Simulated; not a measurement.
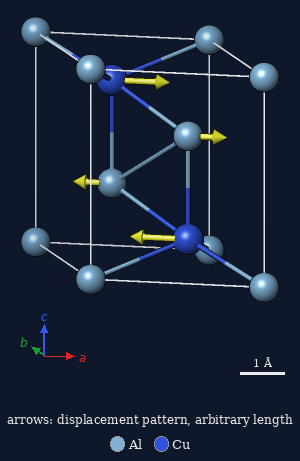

The lowest optical mode of crystalline Al3Cu2, space group P-3m1 (No. 164), at the zone centre. Displacements are drawn as yellow arrows; their common scale and sign are arbitrary. A ball-and-stick model of the cell of the calculation, seen slightly off an axis.

These are results of DFT PBEsol, scalar-relativistic, plane waves, PAW, not measurements. Set-up: plane-wave cutoff 420 eV; k-point mesh 12 × 12 × 8; occupations fermi dirac; smearing width 0.15 eV; no spin polarisation.

The frequencies depend somewhat on the k-mesh and the smearing.

Is this crystal at a minimum with respect to the drawn distortion?

Answer. Yes: this softest mode has a real frequency, and so have all others here. That speaks for this wave vector alone: the rest of the zone isn't judged here. This is the E_g mode (doubly degenerate; one member of the set is drawn) at 125 cm⁻¹, the lowest optical level, Raman-active by symmetry. The Al (1a) atoms stay at rest; atoms of one kind move against one another, with no net shift of any sublattice; the kinetic energy is shared as Cu 86 %, Al 14 %.

A run of the PBEsol phonon calculation behind this took 5.1 min on 2 threads of Arm Neoverse V1, with a peak memory of 2.3 GiB. The command was `dft run input.yaml --threads 2 --pin off --max-ram 7168MiB --backend cpu --events-out ev --progress --plain --runs-dir out`. The host was shared with other jobs. The program was a development build.
